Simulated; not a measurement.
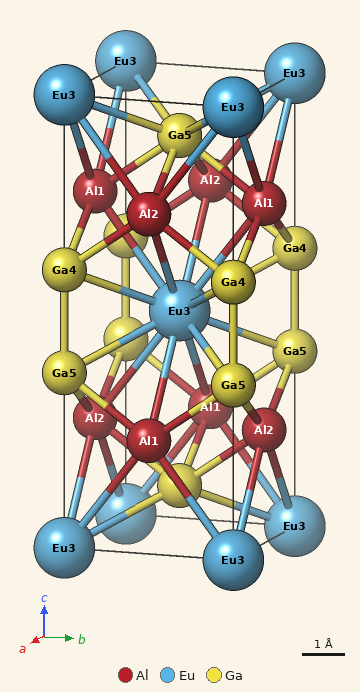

This is crystalline EuAl2Ga2 (built on the EuAl2Ga2-type type). Style: ball-and-stick. Shown: the conventional cell (2 times the calculation's cell), slightly off an axis. Lengths and directions refer to the drawn axes.

Computed with DFT PBE, spin-orbit coupling, plane waves, PAW. Set-up: plane-wave cutoff 420 eV; k-point mesh 10 × 10 × 10; occupations gaussian; smearing width 0.05 eV; spin-orbit.

Change: The volume is changed by +1.8 %. The cell's shape and the atoms are relaxed at that volume.

**Predict the response.**

Energy change: +1.5 meV per atom. Pressure: −0.1 GPa before, −1.1 GPa after. The absolute magnetisation stays at 7.08 μB per cell. The drawn cell changes as follows: a = b 4.291 → 4.319 Å (+0.6 %), c 11.033 → 11.092 Å (+0.5 %); the volume changes by +1.8 %. No atom moves by more than 0.005 Å relative to the cell. Some distances before and after: Eu–Ga 3.283 → 3.304 Å, Al–Eu 3.494 → 3.515 Å, Ga–Ga 2.506 → 2.523 Å, Al–Ga 2.621 → 2.636 Å. The space group stays I4/mmm (No. 139).

Limits of the set-up: 4f states are treated without a Hubbard U.

Of two timed runs behind this (PBE fixed-volume relaxation with spin-orbit coupling; inputs of 5 atoms), the shorter needed 74 s of wall time and the longer 80 s, on 4 threads of AMD EPYC 9R45 (Zen 5). The hosts were shared, and the program was a development build.
